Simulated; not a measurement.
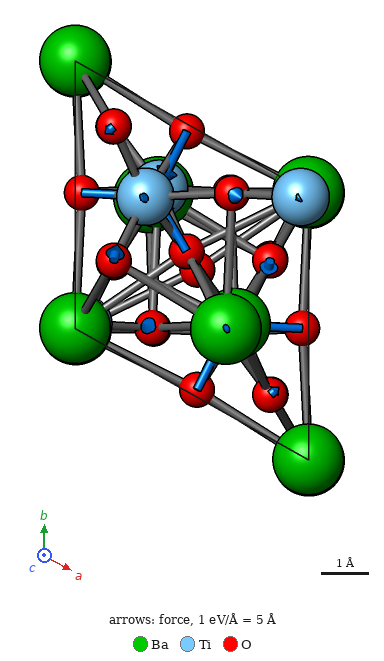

Starting geometry of crystalline BaTiO3 (built on the database structure type) with the computed forces as blue arrows. A ball-and-stick model of the cell of the calculation, seen along the c axis.

Computed with DFT, r2SCAN, plane waves, PAW. Settings: plane-wave cutoff 500 eV; k-point mesh 6 × 6 × 2; occupations fermi dirac; smearing width 0.02 eV; no spin polarisation; cell and atoms relaxed; force threshold 0.005 eV/Å.

What follows when this structure is relaxed?

Answer. It isn't relaxed: the largest force vector, on O atoms, is 0.28 eV/Å. The final displacements have little in common with the starting forces (cosine between the two patterns 0.00). The largest moves relative to the cell, 0.039 Å, are those of Ti atoms. Largest moves by element: Ti 0.039 Å, O 0.031 Å, Ba 0.029 Å. The volume changes by −2.5 %, with a = b 5.775 → 5.734 Å (−0.7 %), c 14.103 → 13.987 Å (−0.8 %), γ 119.4° → 119.7°. Near-neighbour distances that change, for instance: Ba–O 3.043 → 2.972 Å, O–Ti 2.185 → 2.124 Å, O–Ti 2.137 → 2.079 Å, Ba–O 3.073 → 3.033 Å. Among the angles between lasting bonds that change: O–Ti–O 168.3° → 171.1°, Ti–O–Ti 168.6° → 171.2°. The space group stays C222_1 (No. 20). Over 8 accepted moves (9 points after the start) the energy falls by 3.5 meV per atom. The largest force component goes from 0.27 to 0.00059 eV/Å. The pressure goes from −3.18 to 0.01 GPa. At 1 point the geometry stayed and the basis and grid were re-selected for the new cell (energy shift of 0.1 meV per atom at most each time). The run took 24 s on 1 × NVIDIA H100 80GB HBM3 with 4 threads of AMD EPYC 7R13 Processor (Zen 3), with other jobs on the host, peak memory 1.6 GiB.
